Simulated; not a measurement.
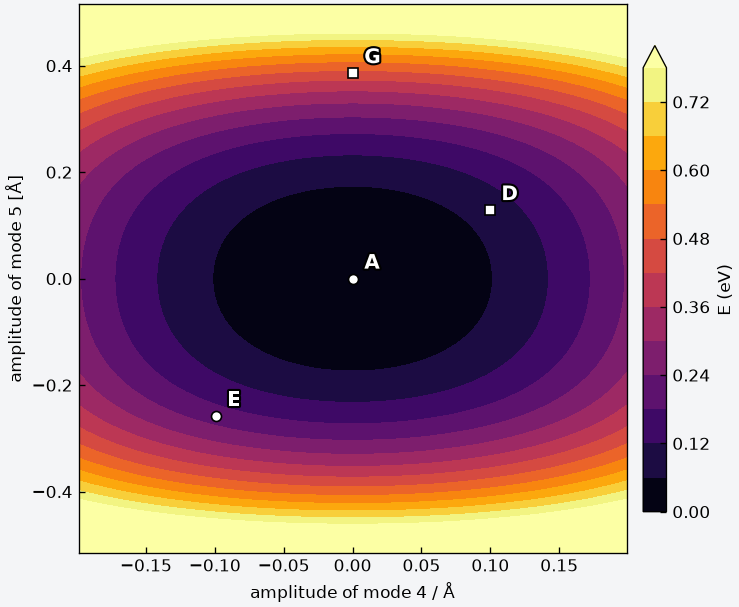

HfO2 (P4_2/mnm, No. 136; 6 atoms in the cell). 
- The energy is mapped over two normal modes frozen in (zone-centre modes of the 6-atom cell of this scan).
- Coordinates scanned: (1) amplitude of mode 4 (92 cm⁻¹), largest displacement; (2) amplitude of mode 5 (120 cm⁻¹), largest displacement.
- Nothing is relaxed (the cell and all other modes fixed).
- The grid has 9 × 9 points; 25 points were computed and 56 follow by symmetry.
- Points are written as (first, second).
- Energies: eV per cell, counted from the lowest grid point.
- Level of theory: DFT PBEsol, scalar-relativistic, plane waves, PAW. Settings: cutoff 520 eV, k-mesh 6×6×8 in the order of the run's cell vectors, gaussian smearing 0.05 eV, no spin polarisation.

The picture shows filled contours, one colour for all values above the top of the scale, lettered points. Between grid points the surface is interpolated.

> Is D the lowest point of the computed grid?

No. D lies 0.09 eV above the lowest grid point, which is at (0.000 Å, 0.000 Å).

> What kind of point is each of A, D, E, G: minimum, saddle, maximum or slope?

A: minimum; D: on a slope; E: on a slope; G: on a slope. (In these two coordinates alone; a stationary point may lie a little off the grid point.)

> Rank the lettered points by energy, lowest first.

A (0.00 eV), D (0.09 eV), E (0.21 eV), G (0.46 eV).

PAW datasets: the set soft_1.

Run time: a run of the calculation behind this (6 atoms in its input) needed 13 min of wall time on 2 threads of Arm Neoverse N1. The command was `dft run input.yaml --threads 2 --pin off --max-ram 4096MiB --backend cpu --events-out ev --progress --plain --runs-dir out`. The host was shared with other jobs. The program was a development build.
